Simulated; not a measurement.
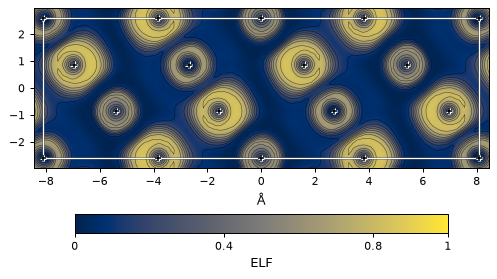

The electron localisation function on a plane through atoms (crosses mark nuclei in the plane).

Level of theory: Kohn-Sham DFT of a periodic cell, PBE, built-in PAW.

Candidates:
A. NaTiO₂, a = 3.01 Å, b = 3.01 Å, c = 16.20 Å, α = 90.00°, β = 90.00°, γ = 120.00°. Space group R-3m; a cell that goes back to a database of computed crystals (as listed there, or changed since), not necessarily the ambient phase.
B. TaS₂, a = 3.34 Å, b = 3.34 Å, c = 18.99 Å, α = 90.00°, β = 90.00°, γ = 120.00°. Space group R3m; a cell that goes back to a database of computed crystals (as listed there, or changed since), not necessarily the ambient phase.
C. MnO₂, a = 2.86 Å, b = 2.86 Å, c = 4.60 Å, α = 90.00°, β = 90.00°, γ = 120.00°. Space group P-3m1; a cell that goes back to a database of computed crystals (as listed there, or changed since), not necessarily the ambient phase; computed pressure about 5 GPa in this cell; spin-polarised.

**Which candidate gave the map?**

Candidate A: NaTiO₂ on the (110) plane of the conventional cell, which holds Ti, Na and O. Ti–O (2.07 Å): the ELF peaks at about 0.80 in the valence shell of O, 0.6 Å from its nucleus, and is about 0.15 at the midpoint: no localised pair shows between them. Na–O (2.35 Å): the ELF is about 0.10 at the midpoint (an ionic contact with no shared pair).

Timing: 3 timed runs behind this (PBE single point; inputs of 3 to 4 atoms) needed 4.7 to 6.8 s of wall time each, on one thread of Intel Xeon at 2.3 GHz. Launch command: `dft run input.yaml --threads 1 --pin off --max-ram 3584MiB --backend cpu --events-out ev --progress --plain --runs-dir out`. The hosts were shared, and the program was a development build.
